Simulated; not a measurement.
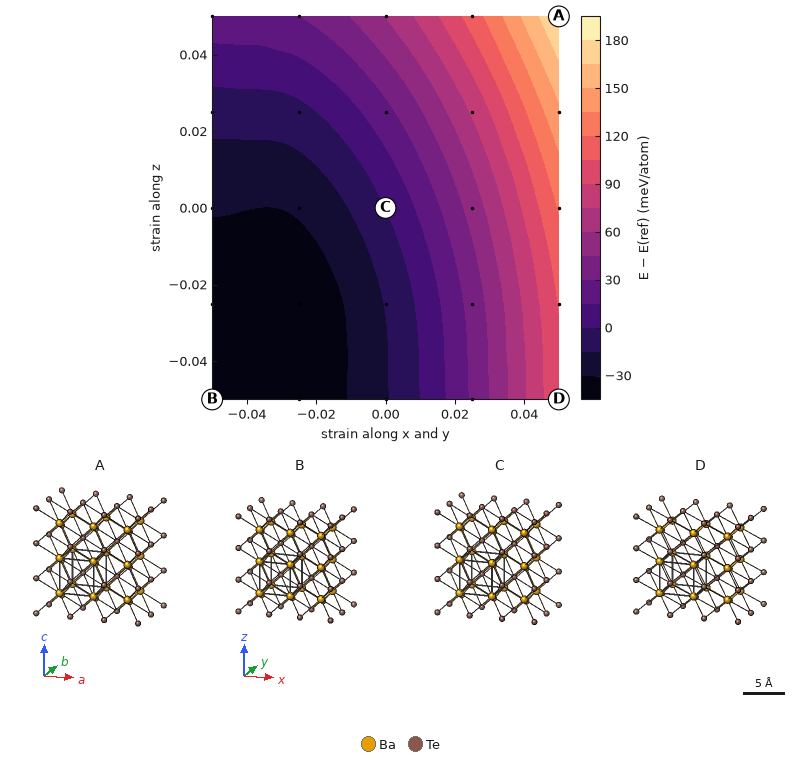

A scan of solid BaTe (Pm-3m): the cell is strained equally along x and y and separately along z, with the atoms kept at their fractional coordinates. x, y and z are the Cartesian axes of the input. The map is interpolated between the computed points (dots). The lettered frames are marked on it. A ball-and-stick model of the cell of the calculation, repeated 2 × 1 × 2 with one cell outlined, seen slightly off an axis.

Computed with an electronic-structure code, DFT LDA, scalar-relativistic, plane waves, PAW. Set-up: plane-wave cutoff 420 eV; k-point mesh 6 × 6 × 6; occupations gaussian; smearing width 0.05 eV; no spin polarisation. Energies (free energies at the smearing named) are counted from the cell as listed in its source, which wasn't relaxed.

Describe the energy landscape.

In pairs of (strain along x and y; strain along z): the lowest computed point lies at (−0.025, −0.025) (−40.2 meV/atom), the highest at (0.050, 0.050) (180.8 meV/atom). The valley is tilted: raising the in-plane strain is made harder by raising the strain along z. Over the ranges scanned the energy rises more along the first axis, the in-plane strain. The pressure runs from −5.8 GPa at (0.050, 0.050) to 2.2 GPa at (−0.050, −0.050). The frames lie at A (0.050, 0.050): 180.8 meV/atom, B (−0.050, −0.050): −32.6 meV/atom, C (0.000, 0.000): 0.0 meV/atom, D (0.050, −0.050): 101.9 meV/atom.

The computed points:

Rows: strain along x and y; columns: strain along z; values in meV/atom.

|  | −0.050 | −0.025 | 0.000 | 0.025 | 0.050 |
| --- | --- | --- | --- | --- | --- |
| −0.050 | −32.6 | −37.4 | −28.7 | −8.0 | 23.8 |
| −0.025 | −39.7 | −40.2 | −27.9 | −4.3 | 29.7 |
| 0.000 | −16.7 | −14.4 | 0.0 | 25.3 | 60.2 |
| 0.025 | 31.9 | 35.5 | 50.9 | 76.6 | 111.7 |
| 0.050 | 101.9 | 105.8 | 121.1 | 146.5 | 180.8 |

Cost: 25 of the runs behind this (LDA single point; inputs of 2 atoms) took 1.4 to 3.1 s of wall time each (median 2.5 s), on one thread (processor not recorded). The program was a development build.
